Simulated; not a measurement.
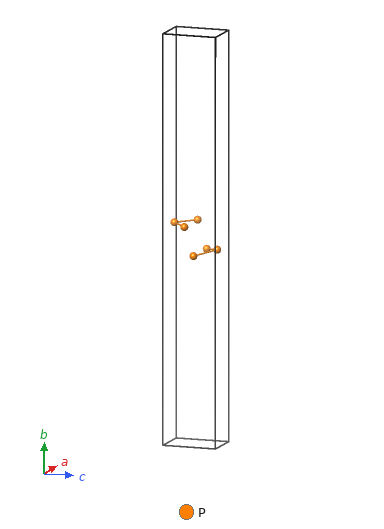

The structure above is drawn in ball-and-stick style and viewed from the side at a slight tilt. Thin lines show the simulation cell, with boundary atoms drawn in all their periodic places. Some atoms of the next cells are drawn as well.

P, a = 3.28 Å, b = 34.86 Å, c = 4.63 Å, α = 90.00°, β = 90.00°, γ = 90.00°.

Calculation details: unnamed code, DFT PBEsol, scalar-relativistic, plane waves, PAW; cutoff 420 eV, 8×1×6 k-mesh, Gaussian smearing of 0.05 eV, no spin polarisation.

Classify it as metallic or gapped, with the value.

A semiconductor at this level, with a gap of 0.39 eV on the k-mesh (the true edges may lie between mesh points, so the gap can be somewhat smaller).

Starting structure: a structure listed in the Materials Project. The cell was then strained or its atoms displaced on purpose. It went into a calculation with the program.

At this level of theory the cell isn't at rest (force components up to 1.6 eV/Å), so its distances can differ from those at equilibrium, the more so the softer the solid.

The PBEsol single point behind this (4 atoms in its input) took 60 s of wall time on one thread of AMD EPYC (Zen 3), with a peak memory of 0.59 GiB. Command: `dft run input.yaml --threads 1 --pin off --max-ram 2560MiB --backend cpu --events-out ev --progress --plain --runs-dir out`. The host was shared, so the time is rough. The program was a development build.
